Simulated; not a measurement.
Hf3Al4C6

Input

```
crystal:
  lattice:
    - [1.7137044067, 0.9894077005, 17.0311776765]
    - [-1.7137044067, 0.9894077005, 17.0311776765]
    - [0.0, -1.978815401, 17.0311776765]
  atoms:
    - { symbol: Hf, position: [0.6125639825, 0.6125639825, 0.6125639825] }
    - { symbol: Hf, position: [0.3874360175, 0.3874360175, 0.3874360175] }
    - { symbol: Hf, position: [0.0, 0.0, 0.0] }
    - { symbol: Al, position: [0.2324088165, 0.2324088165, 0.2324088165] }
    - { symbol: Al, position: [0.8535098663, 0.8535098663, 0.8535098663] }
    - { symbol: Al, position: [0.7675911835, 0.7675911835, 0.7675911835] }
    - { symbol: Al, position: [0.1464901337, 0.1464901337, 0.1464901337] }
    - { symbol: C, position: [0.3063864917, 0.3063864917, 0.3063864917] }
    - { symbol: C, position: [0.1919650789, 0.1919650789, 0.1919650789] }
    - { symbol: C, position: [0.0815481339, 0.0815481339, 0.0815481339] }
    - { symbol: C, position: [0.6936135083, 0.6936135083, 0.6936135083] }
    - { symbol: C, position: [0.9184518661, 0.9184518661, 0.9184518661] }
    - { symbol: C, position: [0.8080349211, 0.8080349211, 0.8080349211] }
basis:
  ecutwfc: 420
kpoints:
  mp_grid: { grid: [12, 12, 12] }
hamiltonian:
  xc: pbe
scf:
  occupations: { method: gaussian, width: 0.1 }
output:
  forces: true
  stress: true
  eigenvalues: true
  populations: true
  write_density: true
  write_potential: true
  elf: true
  volumetric_format: npy
```

Launched as:

```sh
dft run input.yaml --threads 2 --pin off --max-ram 3584MiB --backend cpu --events-out ev --progress --plain --runs-dir out
```

Below, planes, directions and counts refer to the conventional cell (a = 3.43 Å, b = 3.43 Å, c = 51.09 Å, α = 90.00°, β = 90.00°, γ = 120.00°).

Space group R-3m; a structure from a database of computed crystals, not necessarily the ambient phase; changed on purpose from its base cell (strained, and its atoms moved where the space group lets them); not relaxed (largest force 0.9 eV/Å); computed pressure about −16 GPa in this cell.

Method: DFT PBE, scalar-relativistic, plane waves, PAW.

### What can the converged valence pseudo-density and electron localisation function tell about the bonding?

Al–C (2.07 Å): the density is about 0.52 e/Å³ at the midpoint; the ELF peaks at about 0.85 in the valence shell of C, 0.9 Å from its nucleus, and is about 0.85 at the midpoint.

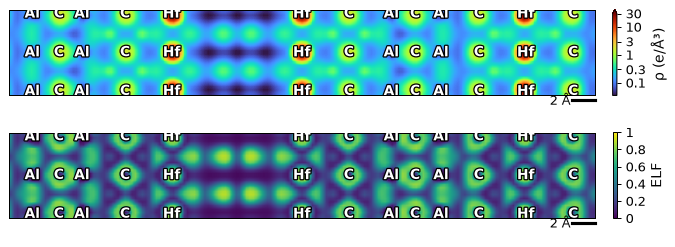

Computed valence pseudo-density and electron localisation function on the (11̄0) plane of the conventional cell, in this order. 

The density is the valence pseudo-density of a PAW calculation; it isn't the true density close to the nuclei.

Time and hardware: the PBE single point behind this (13 atoms in its input) took 79 s of wall time on 2 threads of AMD EPYC 7R43 (Zen 3), with a peak memory of 1.6 GiB. The host was shared, and the program was a development build.
